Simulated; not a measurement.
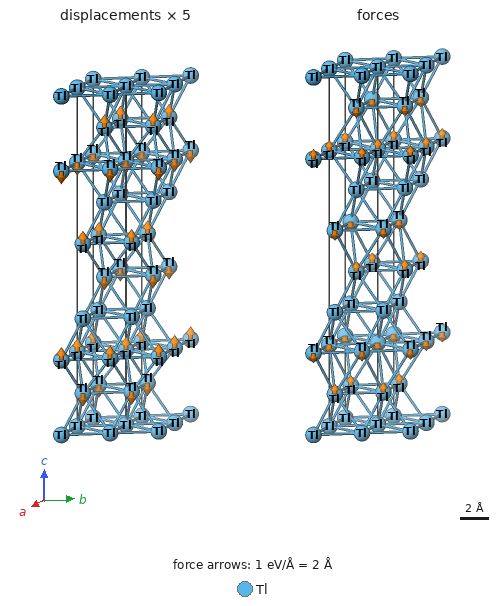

Left: a symmetric starting cell of Tl, with orange arrows for the displacements applied to it (without the part that the change of the cell carries along). Right: the displaced structure with the computed forces. Besides, the cell is strained by +5.6 % along c and −0.4 % across it (volume +4.7 %). A ball-and-stick model of the conventional cell (3 times the calculation's cell), repeated 2 × 2 × 1 with one cell outlined, seen slightly off an axis. Lengths and directions refer to the drawn axes.

All numbers below come from DFT PBE, scalar-relativistic, plane waves, PAW. Set-up: plane-wave cutoff 420 eV; k-point mesh 15 × 15 × 15; occupations gaussian; smearing width 0.1 eV; no spin polarisation.

Question: Where do the forces point?

Answer: Atoms are displaced by 0.19 Å relative to the cell. No relaxation follows. The starting cell wasn't computed here and needn't be at equilibrium, so the pressure needn't be due to the change alone. The pressure is 0.1 GPa (not all of it need come from the change, since the unchanged cell can be under pressure at this level too). The principal stresses (compression positive) are 0.4 GPa along c and none across it. The largest forces, 0.37 eV/Å, act on 2 Tl atoms of the calculation's cell. The forces point straight back along the displacements (cosine −1.00). Near-neighbour distances before and after: Tl–Tl 3.381 → 3.817 Å, Tl–Tl 3.457 → 3.421 Å, Tl–Tl 3.562 → 3.548 Å. The space group stays R-3m (No. 166).

Cost: the PBE single point behind this (3 atoms in its input) took 66 s (wall time) on one thread (processor not recorded). The command was `dft run input.yaml --threads 1 --pin off --max-ram 1331MiB --backend cpu --events-out ev --progress --plain --runs-dir out`. The program was a development build.
